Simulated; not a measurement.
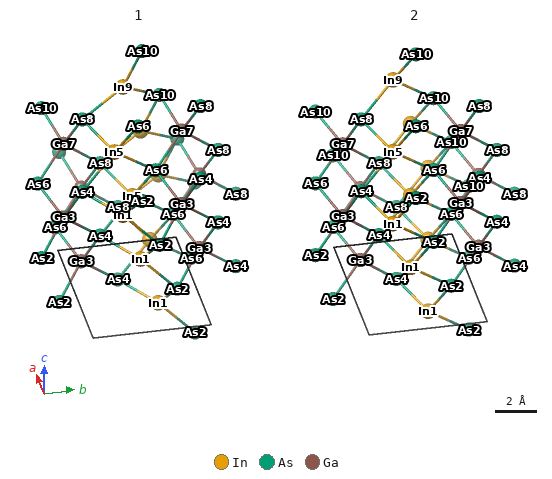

Two geometries of a slab of composition In3Ga2As5 (cut from the P-4m2 phase), drawn at one scale. One is the start of a relaxation, the other its converged end. A ball-and-stick model of the 2 × 1 repeat of the cell, outlined in the plane, without the vacuum, seen from a free direction.

Computed with DFT PBE, scalar-relativistic, plane waves, PAW. Set-up: plane-wave cutoff 420 eV; k-point mesh 8 × 6 × 1; occupations gaussian; smearing width 0.1 eV; no spin polarisation; dipole correction; atoms relaxed in a fixed cell; force threshold 0.02 eV/Å; at most 60 steps.

Which geometry has the lower energy?

Answer. Structure 1 is the relaxed one. Case: (1 0 0) slab, atoms relaxed. The slab is the (1 0 0) face of InGaAs2. Over 4 geometry steps the energy falls by 1.077 eV per cell of the calculation. The largest force component goes from 0.92 to 0.016 eV/Å. The largest moves relative to the layer's centre, 0.55 Å, are those of In1 and In9. In9 goes at 34° to the normal (−c side). Largest moves by element: In 0.55 Å, As 0.21 Å, Ga 0.17 Å. The lattice vectors keep their values. Among the contacts that change: In1–As2 2.653 → 2.617 Å, As8–In9 2.653 → 2.628 Å, As4–In5 2.653 → 2.677 Å, As2–Ga3 2.519 → 2.501 Å. Bond angles that change, for instance: In1–As2–Ga3 109.6° → 91.3°, In1–As4–In5 105.0° → 90.8°, As2–In1–As4 111.8° → 125.2°.

Timing: the PBE relaxation behind this (10 atoms in its input) needed 12 min of wall time on one thread of Intel Xeon at 2.7 GHz, with a peak memory of 1.2 GiB. Command: `dft run input.yaml --threads 1 --pin off --max-ram 2560MiB --backend cpu --events-out ev --progress --plain --runs-dir out`. The host was shared, so the time is rough. The program was a development build.
